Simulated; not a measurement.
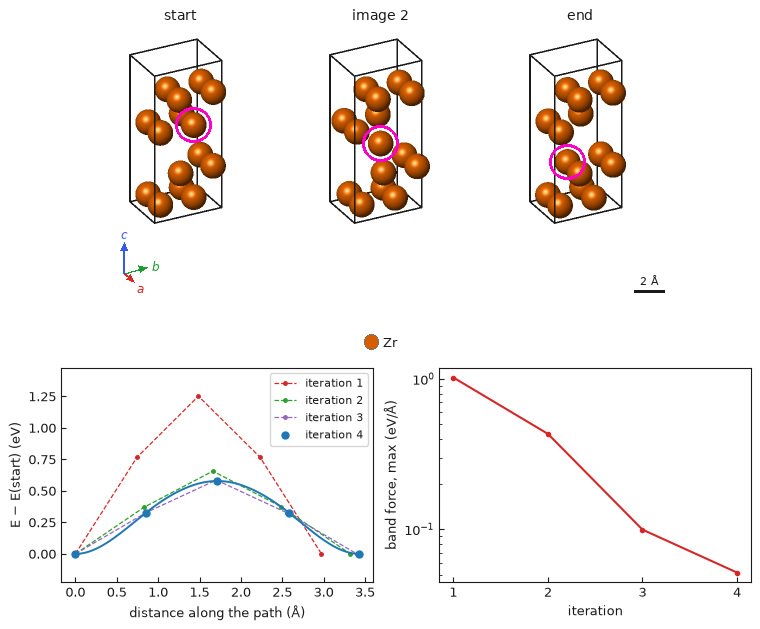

NEB run on a defect cell of composition Zr with a Zr vacancy (15 atoms in the cell). Images are numbered from 0 (start) to 4 (end). The plot follows the band through its iterations. Style: spheres-only. Shown: the reduced simulation cell (origin moved), slightly off an axis. The moving atom is ringed, with any periodic copies. Lengths and directions refer to the drawn axes.

The calculation used an electronic-structure code, DFT, PAW plane waves, PBE.

Input
```yaml
crystal:
  lattice:
    - [3.22264509, 5.58178504, 0.0]
    - [-3.22264509, 5.58178504, 0.0]
    - [0.0, 0.0, 10.264212]
  atoms:
    - { symbol: Zr, position: [0.16391925, 0.17498491, 0.12463143] }
    - { symbol: Zr, position: [0.32970534, 0.33504201, 0.37680061] }
    - { symbol: Zr, position: [0.34056842, 0.33352122, 0.87554953] }
    - { symbol: Zr, position: [0.17314894, 0.66735619, 0.12513702] }
    - { symbol: Zr, position: [0.33777438, 0.83567625, 0.37450977] }
    - { symbol: Zr, position: [0.16491671, 0.66840698, 0.62678345] }
    - { symbol: Zr, position: [0.33388646, 0.83225639, 0.8778797] }
    - { symbol: Zr, position: [0.66999563, 0.16462982, 0.12412844] }
    - { symbol: Zr, position: [0.83046514, 0.33799227, 0.37173142] }
    - { symbol: Zr, position: [0.65783923, 0.17022741, 0.61982994] }
    - { symbol: Zr, position: [0.82787296, 0.33945037, 0.87480232] }
    - { symbol: Zr, position: [0.66371031, 0.67064673, 0.12664275] }
    - { symbol: Zr, position: [0.83544823, 0.8294631, 0.3730556] }
    - { symbol: Zr, position: [0.6724475, 0.66194656, 0.62472284] }
    - { symbol: Zr, position: [0.83384252, 0.82332295, 0.87337562] }
kpoints:
  mp_grid: { grid: [3, 3, 2] }
magnetization:
  spin_polarized: false
scf:
  occupations: { method: gaussian, width: 0.1 }
hamiltonian:
  pseudopotentials: { kind: paw }
  xc: pbe
basis:
  ecutwfc: 420
neb:
  images: 3
  relax_end_points: true
  climbing: true
  f_tol: 0.1
  max_iterations: 40
  order_check: false
  final_atoms:
    - { symbol: Zr, position: [0.16391925, 0.17498491, 0.12463143] }
    - { symbol: Zr, position: [0.32970534, 0.33504201, 0.37680061] }
    - { symbol: Zr, position: [0.34056842, 0.33352122, 0.87554953] }
    - { symbol: Zr, position: [0.17314894, 0.66735619, 0.12513702] }
    - { symbol: Zr, position: [0.17042049, 1.16084775, 0.62350827] }
    - { symbol: Zr, position: [0.16491671, 0.66840698, 0.62678345] }
    - { symbol: Zr, position: [0.33388646, 0.83225639, 0.8778797] }
    - { symbol: Zr, position: [0.66999563, 0.16462982, 0.12412844] }
    - { symbol: Zr, position: [0.83046514, 0.33799227, 0.37173142] }
    - { symbol: Zr, position: [0.65783923, 0.17022741, 0.61982994] }
    - { symbol: Zr, position: [0.82787296, 0.33945037, 0.87480232] }
    - { symbol: Zr, position: [0.66371031, 0.67064673, 0.12664275] }
    - { symbol: Zr, position: [0.83544823, 0.8294631, 0.3730556] }
    - { symbol: Zr, position: [0.6724475, 0.66194656, 0.62472284] }
    - { symbol: Zr, position: [0.83384252, 0.82332295, 0.87337562] }
```

Run as
```bash
dft run input.yaml --threads 4 --pin off --max-ram 8192MiB --backend cpu --events-out ev --progress --plain --runs-dir out
```

Question: How did the profile develop, and is the result final?

Answer: The run is converged, with reservations. The band converged in 4 iterations. The largest component of the band force went from 1 to 0.052 eV/Å. The climbing image converged on the top of the path. Its curvatures weren't checked. The force threshold of 0.1 eV/Å is loose, so the barrier is approximate. The first iteration put the highest image at 1.25 eV. The two ends have the same energy, and the highest point, image 2, lies 0.58 eV above the start.

Limits of the set-up: the periodic images lie only 6.4 Å apart, so the values are limited by the cell's size.

The run took 4.1 min on 4 threads of Arm Neoverse V2, with other jobs on the host, peak memory 2.1 GiB.
